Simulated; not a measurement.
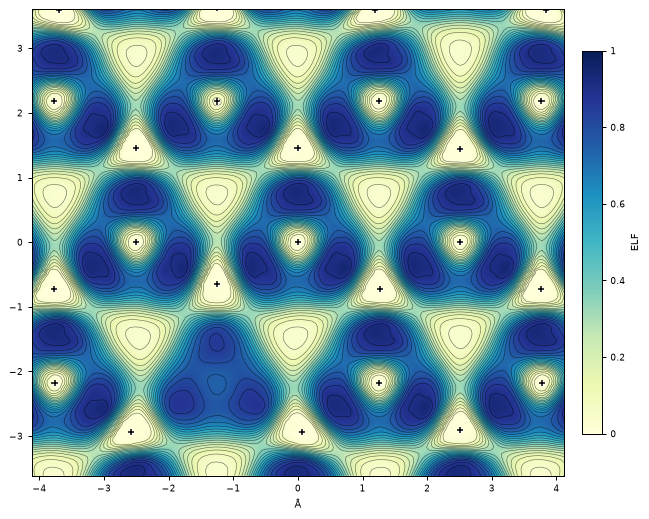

The electron localisation function on a plane through atoms (crosses mark nuclei in the plane).

These are results of an electronic-structure code, DFT PBE, scalar-relativistic, plane waves, PAW, not measurements.

Candidates:
A. B$_{19}$N$_{18}$ (cell charge +3, with a compensating background) (cell with a defect), a = 7.54 Å, b = 7.54 Å, c = 8.34 Å, α = 90.00°, β = 90.00°, γ = 120.00°. 
B. LiAl$_{6}$As$_{6}$ (cell charge +1, with a compensating background) (cell with a defect), a = 6.64 Å, b = 7.00 Å, c = 7.00 Å, α = 120.00°, β = 90.00°, γ = 90.00°. 
C. SiO$_{2}$, a = 5.03 Å, b = 5.03 Å, c = 8.61 Å, α = 90.00°, β = 90.00°, γ = 120.00°. Space group P6₃22; a structure from a database of computed crystals, not necessarily the ambient phase; changed on purpose from its base cell (volume × 0.97, shape and atoms relaxed).

Which candidate gave the map?

Answer. Candidate A: B$_{19}$N$_{18}$ on the (001) plane of the calculation cell, which holds B and N. B–N (1.41 Å): the ELF peaks at about 0.95 between the atoms, as expected for a short, strongly polar bond. B–N (1.44 Å): the ELF peaks at about 0.95 between the atoms (a polar covalent bond).

Wall-clock times: PBE fixed-volume relaxation (12 atoms), 46 s on 2 threads; PBE relaxation (2 runs, 13 to 37 atoms), 54 s to 1.7 min each on 4 threads. They ran on various Arm Neoverse and Intel Xeon processors. The times give a sense of scale, and aren't a controlled comparison. The hosts were shared, and the program was a development build.
